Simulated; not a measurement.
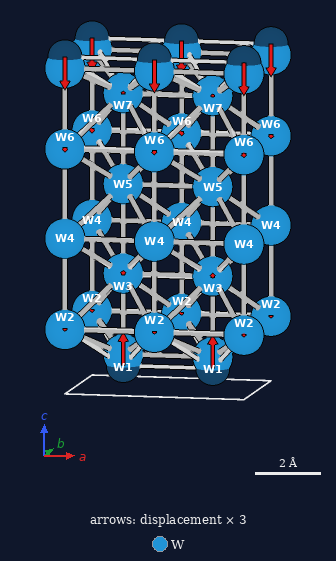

A relaxation of a slab of composition W (cut from the Fm-3m phase). The starting structure is drawn faded, the final one solid; red arrows show the displacements, 3 times their true length.

Style: ball-and-stick. Shown: the 2 × 1 repeat of the cell, outlined in the plane, without the vacuum, slightly off an axis.

Case: (1 1 0) slab, atoms relaxed. The slab is the (1 1 0) face of W.

Computed with DFT PBE, scalar-relativistic, plane waves, PAW. Settings: plane-wave cutoff 420 eV; k-point mesh 12 × 9 × 1; occupations gaussian; smearing width 0.1 eV; no spin polarisation; dipole correction; atoms relaxed in a fixed cell; force threshold 0.02 eV/Å; at most 60 steps.

**What happened in the run?**

The largest moves relative to the layer's centre, 0.36 Å, are those of W atoms. The lattice vectors keep their values. Some distances before and after: W–W 2.855 → 2.552 Å, W–W 2.855 → 2.679 Å, W–W 2.855 → 2.902 Å, W–W 2.855 → 2.817 Å. After 4 geometry steps the energy has fallen by 0.813 eV per cell of the calculation. Largest force component: 2 eV/Å at the start, 0.011 eV/Å at the end.

Run time: the PBE relaxation behind this (8 atoms in its input) needed 2.8 min of wall time on one thread of virtual AMD Turin (Zen 5), with a peak memory of 0.82 GiB. Command: `dft run input.yaml --threads 1 --pin off --max-ram 2560MiB --backend cpu --events-out ev --progress --plain --runs-dir out`. The host was shared with other jobs. The program was a development build.
